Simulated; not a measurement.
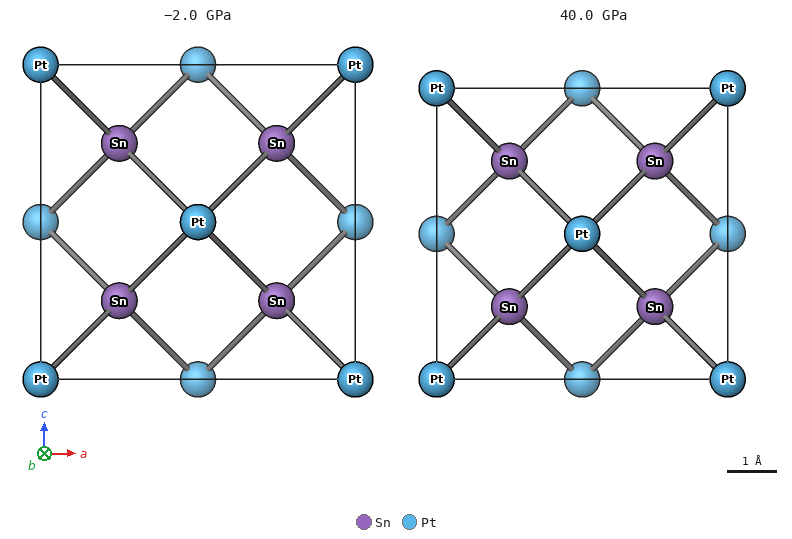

A crystal of Sn2Pt (set up in Fm-3m), relaxed (cell and atoms) at several target pressures. The picture shows the first and the last member. The picture is a ball-and-stick view of the conventional cell (4 times the calculation's cell), seen along the b axis. Lengths and directions refer to the drawn axes.

Computed with an electronic-structure code: DFT PBEsol, scalar-relativistic, plane waves, PAW. (plane-wave cutoff 420 eV; k-point mesh 12 × 12 × 12; occupations gaussian; smearing width 0.1 eV; no spin polarisation; cell and atoms relaxed; force threshold 0.008 eV/Å)

```
pressure (GPa)  volume (Å³/atom)  a (Å)
          −2.0            22.850  6.497
           0.0            22.415  6.455
           2.0            22.019  6.417
           5.0            21.492  6.365
          10.0                 ?      ?
          20.0            19.617  6.175
          40.0            18.075  6.008
```

Fill in the missing row.

Murnaghan's form V = V₀(1 + B′P/B₀)^(−1/B′), with V₀ = 22.415 Å³ from the row at zero pressure, fits the other rows with B₀ = 108 GPa and B′ = 4.65 (largest miss 0.005 Å³). At 10.0 GPa it gives 22.415 × (1 + 4.65 × 10.0/108)^(−1/4.65) = 20.754 Å³ per atom. The calculation gives 20.753 Å³/atom (a = 6.292 Å). The estimate is 0.001 Å³/atom too high. From the first member to the last: Pt–Sn 2.813 → 2.602 Å.

The whole series:

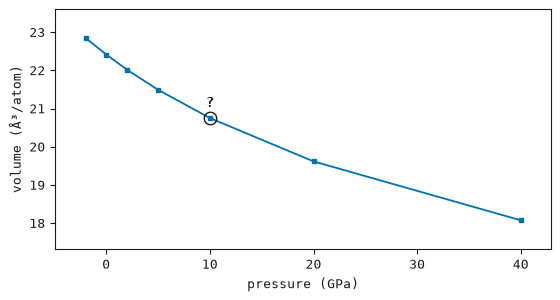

Timing: 7 of the runs behind this (inputs of 3 atoms) took 19 to 36 s of wall time each (median 31 s), on one thread of Arm Neoverse V1 (where recorded). Among them: PBEsol cell relaxation, 36 s. Launch command of the longest: `dft run input.yaml --threads 1 --pin off --max-ram 3072MiB --backend cpu --events-out ev --progress --plain --runs-dir out`. Some hosts were shared, and the program was a development build.
